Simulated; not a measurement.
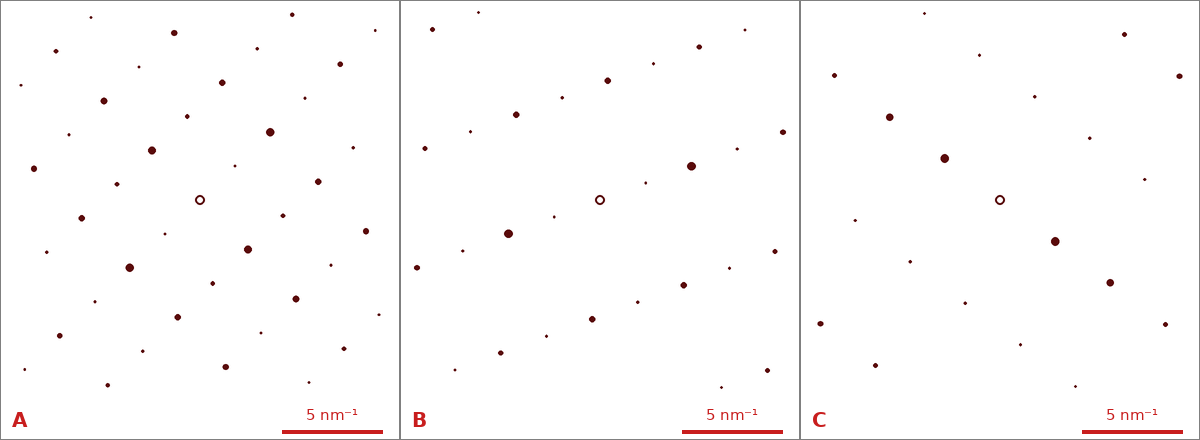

The patterns are kinematic simulations for 300 kV electrons (no multiple scattering; isotropic B = 0.5 Å²).

All three come from BaIrO3, space group Pm-3m (No. 221), a = 4.10 Å. Structure: the input geometry of an electronic-structure calculation (not necessarily at equilibrium).

Assign the zone axes [110], [210], [221] to A, B and C.

A is [110]: rectangular net of 0 0 1 (weak) at d = 4.10 Å and 1 -1 0 at d = 2.90 Å, at 90.0°. B is [210]: rectangular net of 0 0 1 (weak) at d = 4.10 Å and 1 -2 0 (weak) at d = 1.83 Å, at 90.0°. C is [221]: centred rectangular net of -1 1 0 at d = 2.90 Å and -1 0 2 (weak) at d = 1.83 Å, at 71.6°.

Timing: the calculation behind this (5 atoms in its input) needed 33 s (wall time) on 2 threads (processor not recorded). The program was a development build.
